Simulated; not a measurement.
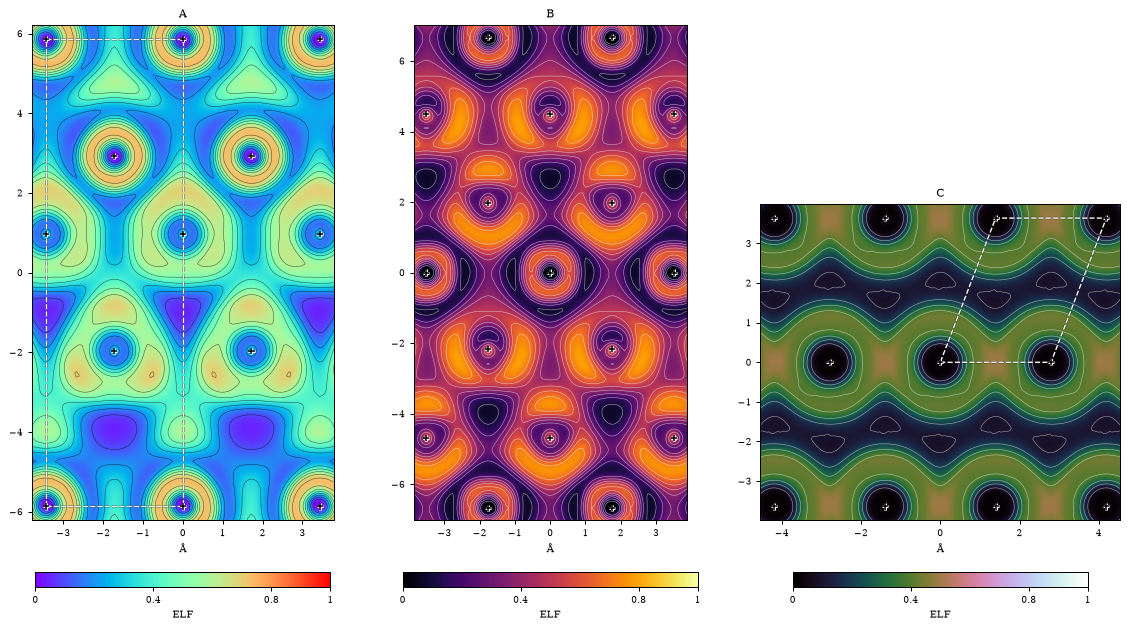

The electron localisation function of 3 systems, each on a plane through atoms (crosses mark nuclei in the plane).

Theory: Kohn-Sham DFT of a periodic cell, PBEsol, built-in PAW.

System 1: Ge, the (010) plane of the conventional cell. Space group P-1; a structure from a database of computed crystals, not necessarily the ambient phase; changed on purpose from its base cell (atoms moved at random by about 0.05 A).

```
Ge
1.0
     0.00000    0.00000    2.79483
    -2.57449    2.57449    1.39741
    -2.57449   -2.57449    1.39741
Ge
2
Direct
  0.36592 0.75103 0.75682
  0.63408 0.24897 0.24318
```

System 2: TaAs, the (010) plane of the conventional cell. Space group I4₁md; a cell that goes back to a database of computed crystals (as listed there, or changed since), not necessarily the ambient phase; computed pressure about −4 GPa in this cell.

```xyz
8
Lattice="3.4436 0.0000 0.0000 0.0000 3.4436 0.0000 0.0000 0.0000 11.7359" Properties=species:S:1:pos:R:3 pbc="T T T"
Ta    0.0000    0.0000    2.9336
Ta    1.7218    1.7218    8.8016
Ta    1.7218    0.0000   11.7355
Ta    0.0000    1.7218    5.8676
As    1.7218    1.7218    3.9037
As    0.0000    0.0000    9.7716
As    0.0000    1.7218    0.9697
As    1.7218    0.0000    6.8377
```

System 3: TiSi2, the (001) plane of the conventional cell. Space group Cmcm; a cell that goes back to a database of computed crystals (as listed there, or changed since), not necessarily the ambient phase.

```
Ti Si
1.0
     3.51708    0.00000    0.00000
     0.00000   13.34704    0.00000
     0.00000    0.00000    3.55533
Ti Si
4 8
Direct
  0.00000 0.89750 0.25000
  0.50000 0.39750 0.25000
  0.00000 0.10250 0.75000
  0.50000 0.60250 0.75000
  0.00000 0.24955 0.25000
  0.50000 0.74955 0.25000
  0.00000 0.75045 0.75000
  0.50000 0.25045 0.75000
  0.00000 0.56003 0.25000
  0.50000 0.06003 0.25000
  0.00000 0.43997 0.75000
  0.50000 0.93997 0.75000
```

Q: Which map belongs to which system?

A: Panel A is system 2, TaAs: the plane holds Ta and As. Ta–As (2.61 Å): the ELF is about 0.40 at the midpoint. Panel B is system 3, TiSi2: the plane holds Ti and Si. Panel C is system 1, Ge: the plane holds Ge. Ge–Ge (2.79 Å): the ELF is about 0.50 at the midpoint.

Wall-clock times: PBEsol single point (2 atoms), 29 s; PBEsol band structure (4 atoms), 42 s; PBEsol cell relaxation (6 atoms), 46 s. They ran on one thread of Intel Xeon at 2.3 GHz. Launch command: `dft run input.yaml --threads 1 --pin off --max-ram 3584MiB --backend cpu --events-out ev --progress --plain --runs-dir out`. Each time covers all that its run computed. The hosts were shared, so the times are rough. The program was a development build.
